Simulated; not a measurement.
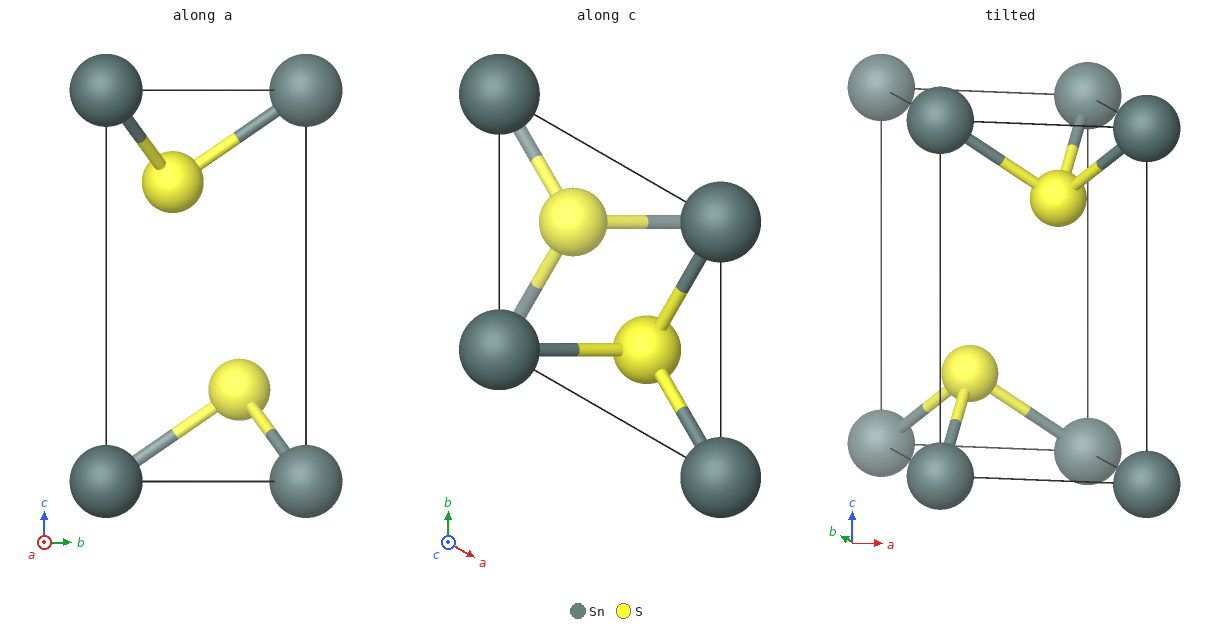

We look at a ball-and-stick model of the crystal along the a axis, along the c axis and slightly off an axis. The edges of the conventional unit cell are marked.

Cell parameters: a = 3.674 Å, b = 3.674 Å, c = 6.229 Å, α = 90.00°, β = 90.00°, γ = 120.00°.

### What composition does the cell have?

SnS$_{2}$. The cell holds 1 Sn, 2 S, counting shared atoms by their share.

### Which space group does it belong to?

P-3m1 (No. 164), with Sn on 1a and S on 2d.

### What is the name of this structure type?

Cadmium iodide (CdI₂, 1T) type.

### What is S bonded to?

Three Sn in a trigonal pyramidal arrangement at about 2.6 Å.

### What kind of network do the bonds form?

The contacts within bonding distance build SnS2 layers parallel to (001).

Provenance: a structure listed in the Materials Project. Earlier steps of the study may have refined or changed the cell and positions. A calculation with the program used it as input.

The PBE single point behind this (3 atoms in its input) took 1.9 s of wall time on one thread of Arm Neoverse V1, with a peak memory of 0.32 GiB. The host was shared, and the program was a development build.
